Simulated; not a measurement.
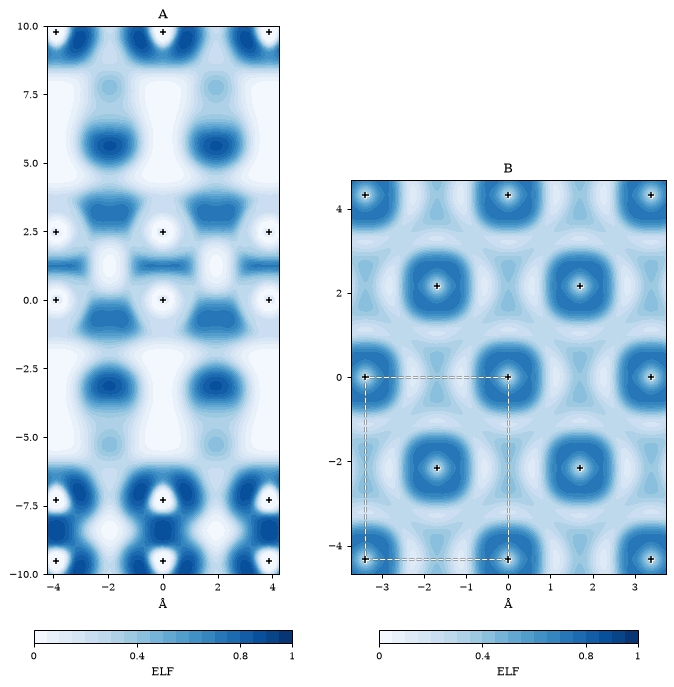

The electron localisation function of 2 systems, each on a plane through atoms (crosses mark nuclei in the plane).

Level of theory: DFT PBE, scalar-relativistic, plane waves, PAW.

System 1: GaP, the (010) plane of the conventional cell. Space group R-3m; a cell that goes back to a database of computed crystals (as listed there, or changed since), not necessarily the ambient phase; PAW files of the earlier set (soft_1).

```
CELL_PARAMETERS angstrom
3.88481 0.00000 0.00000
-1.94241 3.36435 0.00000
0.00000 0.00000 19.30597
ATOMIC_POSITIONS crystal
Ga 0.33333 0.66667 0.10225
Ga 0.00000 0.00000 0.43558
Ga 0.66667 0.33333 0.76892
Ga 0.33333 0.66667 0.23108
Ga 0.00000 0.00000 0.56442
Ga 0.66667 0.33333 0.89775
P 0.00000 0.00000 0.05751
P 0.66667 0.33333 0.39084
P 0.33333 0.66667 0.72417
P 0.66667 0.33333 0.27583
P 0.33333 0.66667 0.60916
P 0.00000 0.00000 0.94249
```

System 2: Mo, the (110) plane of the conventional cell. Space group Immm; changed on purpose from its base cell (strain +e along x and -e along y -0.1000, strain +e along z and -e/2 along x and y +0.0733); computed pressure about 9 GPa in this cell; computed without spin polarisation; PAW files of the earlier set (soft_1).

```
Mo
1.0
     2.72859    0.00000    0.00000
     0.00000    3.36068    0.00000
     0.00000    0.00000    3.39213
Mo
2
Direct
  0.00000 0.00000 0.00000
  0.50000 0.50000 0.50000
```

Question: Match each panel to its system.

Answer: Panel A is system 1, GaP: the plane holds Ga and P. P–P (2.22 Å): the ELF peaks at about 0.90 between the atoms (a shared electron pair). Panel B is system 2, Mo: the plane holds Mo. Mo–Mo (2.75 Å): the ELF is about 0.30 at the midpoint: no localised pair shows between them.

Of two timed runs behind this (PBE single point), the shorter took 12 s of wall time and the longer 29 s, on one thread of Arm Neoverse N1 or Intel Xeon Platinum 8259CL (Skylake/Cascade Lake). Launch command: `dft run input.yaml --threads 1 --pin off --max-ram 2048MiB --backend cpu --events-out ev --progress --plain --runs-dir out`. The hosts were shared, so the times are rough. The program was a development build.
